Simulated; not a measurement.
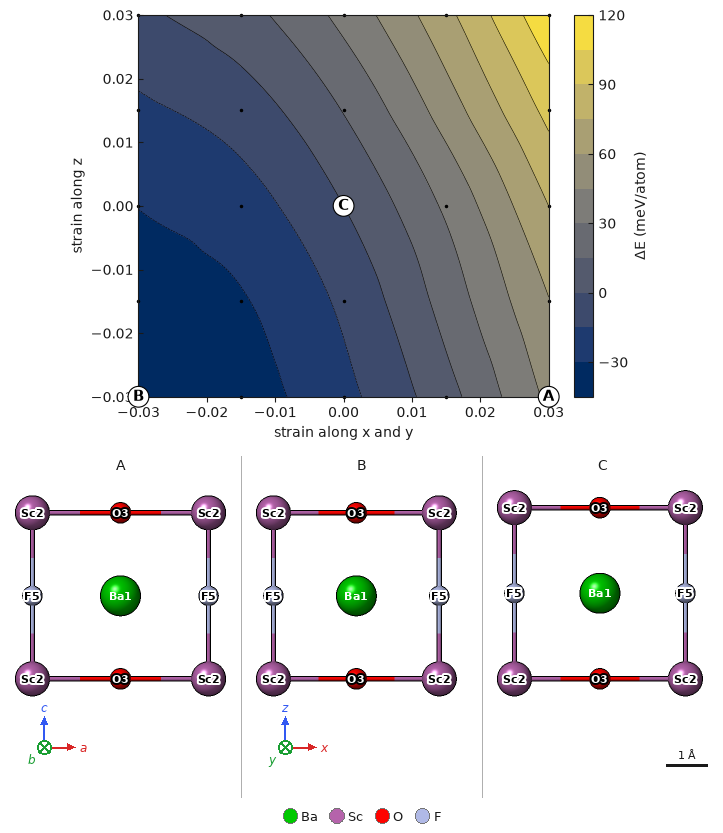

Energy scan for a crystal of BaScO2F (P4/mmm), in which the cell is strained equally along x and y and separately along z, with the atoms kept at their fractional coordinates. x, y and z are the Cartesian axes of the input. The map is interpolated between the computed points (dots). The lettered frames are marked on it. Style: ball-and-stick. Shown: the cell of the calculation, along the b axis.

These are results of DFT LDA, scalar-relativistic, plane waves, PAW, not measurements. (plane-wave cutoff 420 eV; k-point mesh 6 × 6 × 6; occupations gaussian; smearing width 0.05 eV; no spin polarisation). Energies (free energies at the smearing named) are counted from the cell as listed in its source, which wasn't relaxed.

What does the map show?

Answer. In pairs of (strain along x and y; strain along z): the lowest computed point lies at (−0.030, −0.030) (−39.8 meV/atom), the highest at (0.030, 0.030) (116.6 meV/atom). It lies on the edge of the grid, so the true minimum may be outside the range scanned. The pressure runs from −16.6 GPa at (0.030, 0.030) to 1.0 GPa at (−0.030, −0.030). The frames lie at A (0.030, −0.030): 48.1 meV/atom, B (−0.030, −0.030): −39.8 meV/atom, C (0.000, 0.000): 0.0 meV/atom.

Run times: 21 of the runs behind this (LDA single point; inputs of 5 atoms) took 4.7 to 5.5 s of wall time each (median 5.2 s), on one thread (processor not recorded). The program was a development build.
